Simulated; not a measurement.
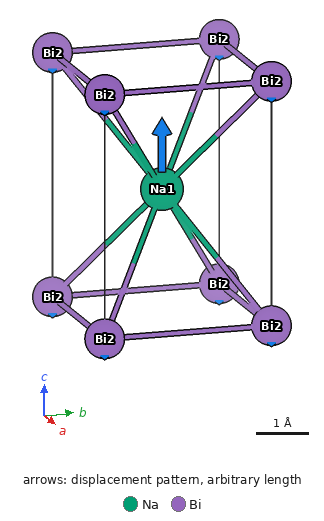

Phonons of a crystal of NaBi, space group P4/mmm (No. 123), at the zone centre. The optical levels lie at 101 (×2), 160 cm⁻¹. One mode is drawn. The blue arrows give the relative displacements of the atoms. The picture is a ball-and-stick view of the cell of the calculation, seen slightly off an axis.

Method: DFT PBEsol, scalar-relativistic, plane waves, PAW. Set-up: plane-wave cutoff 420 eV; k-point mesh 12 × 12 × 10; occupations fermi dirac; smearing width 0.15 eV; no spin polarisation.

The frequencies depend somewhat on the k-mesh and the smearing.

> Which of these frequencies is the drawn mode's?

The level at 160 cm⁻¹. This is the A₂u mode, the highest optical level, infrared-active by symmetry. The Na sublattice moves against the Bi sublattice, along c; the kinetic energy is shared as Na 90 %, Bi 10 %. The crystal is a metal, so free carriers screen the infrared response.

Timing: the PBEsol phonon run behind this took 50 s on one thread of Intel Xeon 6975P-C (Granite Rapids), with a peak memory of 1.1 GiB. The host was shared with other jobs. The program was a development build.
